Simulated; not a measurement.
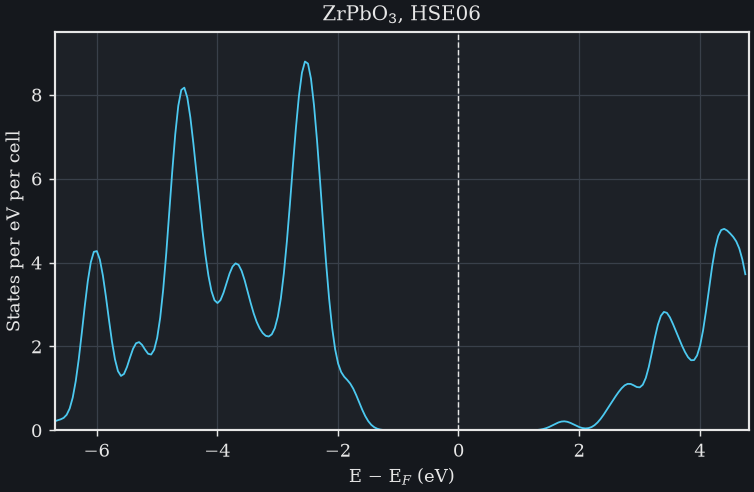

Density of states. Energies are counted from the Fermi level, put mid-gap where there is a gap. The curve is built from the levels of the k mesh with Gaussians 0.4 eV wide, which also blur the band edges.

System: ZrPbO3, space group Cmmm (No. 65), 5 atoms in the cell, shear (xy) strain −4.2%.

```
Zr Pb O
1.0
     4.15953   -0.08756    0.00000
    -0.08756    4.15953    0.00000
     0.00000    0.00000    4.15953
Zr Pb O
1 1 3
Direct
  0.00000 0.00000 0.00000
  0.50000 0.50000 0.50000
  0.50000 0.00000 0.00000
  0.00000 0.00000 0.50000
  0.00000 0.50000 0.00000
```

Level of theory: DFT, HSE06, plane waves, PAW, no spin polarisation, 4×4×4 k mesh, 420 eV cutoff.

Question: Metal or insulator, going by the density of states?

Answer: There is a gap; over the k points computed it is 3.39 eV.

Spin-orbit coupling is left out, which matters for Pb.

Timing: the HSE06 single point behind this (5 atoms in its input) took 43 s on 4 threads of Intel Xeon Platinum 8259CL (Skylake/Cascade Lake), with a peak memory of 1.6 GiB. The host was shared, so the time is rough. The program was a development build.
